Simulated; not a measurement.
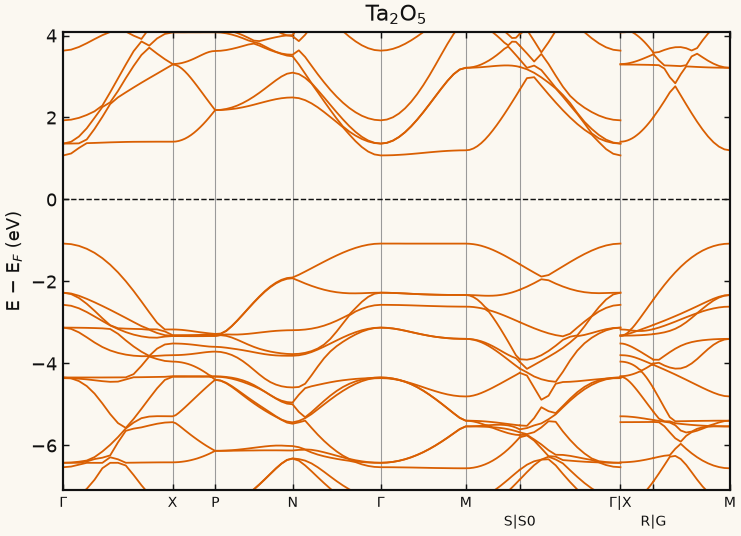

Band structure. Energies are counted from the Fermi level.

This input was run:

```
crystal:
  lattice:
    - [-2.6235558931, 2.6235558931, 4.7757106043]
    - [2.6235558931, -2.6235558931, 4.7757106043]
    - [2.6235558931, 2.6235558931, -4.7757106043]
  atoms:
    - { symbol: Ta, position: [0.1972472311, 0.1972472311, 0.0] }
    - { symbol: Ta, position: [0.8027527689, 0.8027527689, 0.0] }
    - { symbol: O, position: [0.0, 0.0, 0.0] }
    - { symbol: O, position: [0.5, 0.0, 0.0] }
    - { symbol: O, position: [0.0, 0.5, 0.0] }
    - { symbol: O, position: [0.0, 0.0, 0.5] }
    - { symbol: O, position: [0.5, 0.5, 0.5] }
basis:
  ecutwfc: 500
kpoints:
  mp_grid: { grid: [8, 8, 8] }
  band_path:
    path:
      - [[0.0, 0.0, 0.0], [0.0, 0.0, 0.5], [0.25, 0.25, 0.25], [0.0, 0.5, 0.0], [0.0, 0.0, 0.0], [0.5, 0.5, -0.5], [0.32544746, 0.67455254, -0.32544746]]
      - [[-0.32544746, 0.32544746, 0.32544746], [0.0, 0.0, 0.0]]
      - [[0.0, 0.0, 0.5], [-0.15089493, 0.15089493, 0.5]]
      - [[0.5, 0.5, -0.15089493], [0.5, 0.5, -0.5]]
    npoints: 14
hamiltonian:
  xc: r2scan
scf:
  occupations: { method: gaussian, width: 0.02 }
  n_extra_bands: 17
output:
  forces: true
  stress: true
  eigenvalues: true
  populations: true
  dos: { projected: true, de: 0.02, nscf_kmesh: { grid: [12, 12, 12] } }
  bader: true
  write_density: true
  write_potential: true
  elf: true
  volumetric_format: npy
```

Command:
```bash
dft run input.yaml --threads 2 --pin off --max-ram 5120MiB --backend cpu --events-out ev --progress --plain --runs-dir out
```

> Is there a gap? Give its size, its kind and where the band edges lie.

The material is gapped. The gap along this path is 2.15 eV and direct: both edges lie at Γ.

> How many bands meet at the valence-band top?

The top valence level at Γ is a single band, not degenerate (spin aside).

> What are the direct gaps at M, P and N?

The direct gaps are 2.28 eV at M, 5.46 eV at P and 4.39 eV at N.

> How much do the top valence band and the lowest conduction band disperse along the path?

The top valence band spans 2.2 eV and the lowest conduction band 1.9 eV.

Spin-orbit coupling is left out, which matters for Ta.

Timing: the r2SCAN single point behind this (7 atoms in its input) took 41 s on 2 threads of AMD EPYC 9R45 (Zen 5). The host was shared, so the time is rough. The program was a development build.
